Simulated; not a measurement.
Cell and atoms:

```yaml
crystal:
  lattice:
    - [2.88156, 0.00000, 0.00000]
    - [-1.44078, 2.49551, 0.00000]
    - [0.00000, 0.00000, 15.00629]
  atoms:
    - { symbol: Mo, position: [0.33333, 0.66667, 0.90956] }
    - { symbol: Mo, position: [0.00000, 0.00000, 0.75711] }
    - { symbol: N, position: [0.00000, 0.00000, 0.00000] }
    - { symbol: Mo, position: [0.00000, 0.00000, 0.24289] }
    - { symbol: Mo, position: [0.66667, 0.33333, 0.09044] }
    - { symbol: N, position: [0.66667, 0.33333, 0.33333] }
    - { symbol: Mo, position: [0.66667, 0.33333, 0.57622] }
    - { symbol: Mo, position: [0.33333, 0.66667, 0.42378] }
    - { symbol: N, position: [0.33333, 0.66667, 0.66667] }
```

Question: Before looking at a picture, describe the arrangement of atoms.

Answer: The structure is one of Mo₂N. The lattice is rhombohedral (trigonal R) and the space group R-3m (No. 166). With Z = 3, the cell contains 6 Mo, 3 N. With all contacts inside bonding distance counted, the coordination numbers are Mo 12 and N 6. Some metal-metal contacts may not be counted.

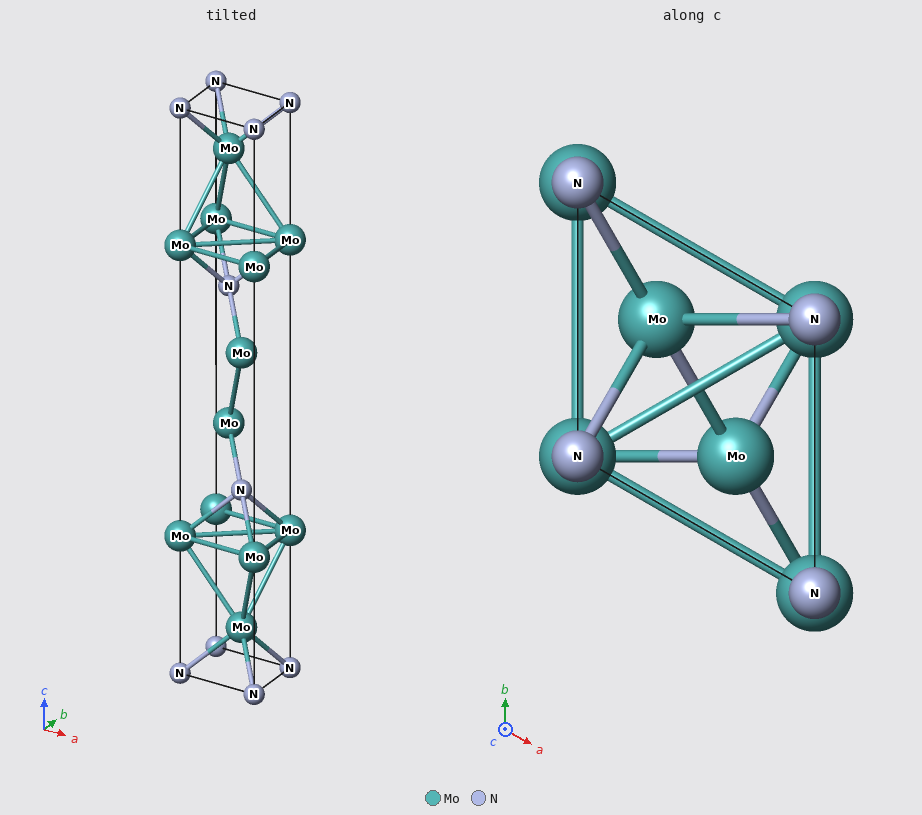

The figure gives a ball-and-stick picture of the atoms, viewed slightly off an axis and along the c axis. One conventional unit cell is outlined, and atoms on its boundary appear in each equivalent place. Colours: molybdenum teal, nitrogen light blue.

The structure was taken from a structure listed in the Materials Project. Earlier steps of the study, as a rule a relaxation of our own, may have changed the cell and positions, so they can lie some per cent off the listed ones. An electronic-structure calculation with the program was run on it.

At this level of theory the run's own cell isn't at rest (stretched, at -7 GPa), so its distances can differ from those at equilibrium, the more so the softer the solid.

A run of the PBEsol single point behind this (3 atoms in its input) took 16 s on one thread of Intel Xeon Platinum 8488C (Sapphire Rapids), with a peak memory of 0.65 GiB. Launch command: `dft run input.yaml --threads 1 --pin off --max-ram 2560MiB --backend cpu --events-out ev --progress --plain --runs-dir out`. The host was shared, and the program was a development build.
